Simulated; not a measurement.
ZnCdSe2

The calculation's input:

```
crystal:
  lattice:
    - [4.3078320727, 0.0, 0.0]
    - [-2.1539160363, 3.7306920102, 0.0]
    - [0.0, 0.0, 7.061159346]
  atoms:
    - { symbol: Cd, position: [0.6666666667, 0.3333333333, 0.497138] }
    - { symbol: Se, position: [0.0, 0.0, 0.642196] }
    - { symbol: Se, position: [0.6666666667, 0.3333333333, 0.10854] }
    - { symbol: Zn, position: [0.0, 0.0, 0.000126] }
hamiltonian:
  xc: pbe
  pseudopotentials: { kind: paw }
kpoints:
  mp_grid: { grid: [7, 7, 4] }
scf:
  occupations: { method: fermi_dirac, width: 0.05 }
output:
  forces: true
  stress: true
  eigenvalues: true
  write_density: true
  write_potential: true
  elf: true
  volumetric_format: npy
```

Launched as:

```sh
dft run input.yaml --threads 2 --pin off --max-ram 5120MiB --backend cpu --events-out ev --progress --plain --runs-dir out
```

Below, planes, directions and counts refer to the conventional cell (a = 4.31 Å, b = 4.31 Å, c = 7.06 Å, α = 90.00°, β = 90.00°, γ = 120.00°).

Space group P3m1; a structure from a database of computed crystals, not necessarily the ambient phase; computed pressure about −3 GPa in this cell.

Level of theory: Kohn-Sham DFT of a periodic cell, PBE, built-in PAW.

**What can the converged valence pseudo-density and electron localisation function tell about the bonding?**

Zn–Se (2.53 Å): the density is about 0.4 e/Å³ at the midpoint; the ELF is about 0.60 at the midpoint.
Cd–Se (2.69 Å): ρ is about 0.35 e/Å³ halfway; the ELF is about 0.40 at the midpoint and 0.15 at its lowest between the atoms.
Zn–Se (2.60 Å): ρ at the midpoint is about 0.36 e/Å³; the ELF is about 0.60 at the midpoint.
Cd–Se (2.74 Å): ρ at the midpoint is about 0.33 e/Å³; the ELF is about 0.40 at the midpoint and 0.15 at its lowest between the atoms.

**Metal or insulator at this level of theory?**

It is gapped, with a Kohn–Sham gap of 0.49 eV on the k-point mesh, an upper bound to the gap of this method.

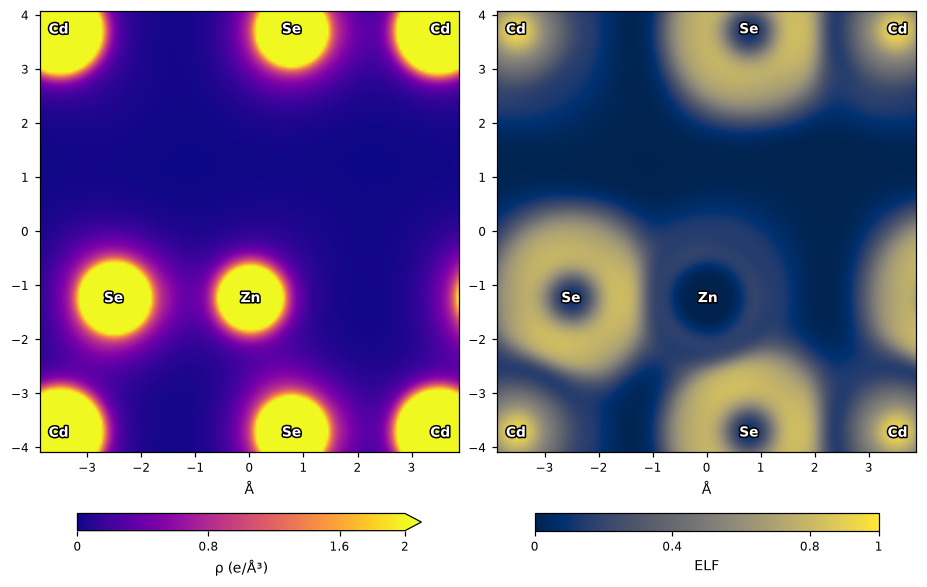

Computed valence pseudo-density and electron localisation function on the (110) plane of the conventional cell, in this order. 

The density is the valence pseudo-density of a PAW calculation; it isn't the true density close to the nuclei.

The PBE single point behind this (4 atoms in its input) took 6.4 s (wall time) on 2 threads of Intel Xeon at 2.6 GHz (Ice Lake), with a peak memory of 0.49 GiB. The host was shared, and the program was a development build.
